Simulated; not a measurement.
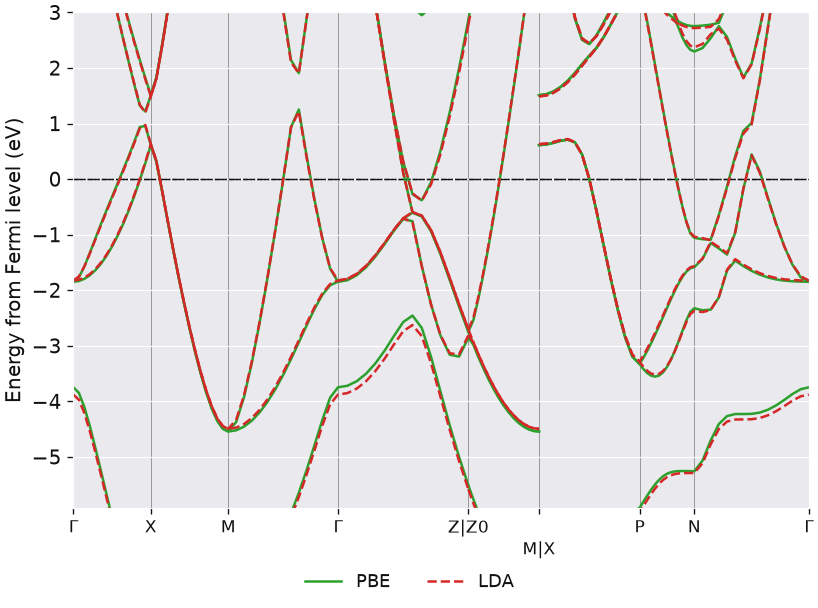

Band structures of Sn, space group I4_1/amd, 2 atoms in the cell, by two methods on the same cell. Each is counted from its own Fermi level.

> What changes from one method to the other?

Both give a metal. The 4 bands that come within 1 eV of the Fermi level differ by 0.03 eV on average and by 0.12 eV at most (between Z0 and M).

Settings. PBE: DFT PBE, scalar-relativistic, plane waves, PAW, no spin polarisation, 14×14×14 k mesh, 420 eV cutoff, Gaussian smearing of 0.1 eV. LDA: DFT LDA, scalar-relativistic, plane waves, PAW, no spin polarisation, 14×14×14 k mesh, 420 eV cutoff, Gaussian smearing of 0.1 eV.

Timing: of two timed runs behind this, the shorter took 28 s of wall time and the longer 54 s, on one thread of AMD EPYC 7R43 (Zen 3) or AMD EPYC 9R45 (Zen 5). Shared hosts; development build.
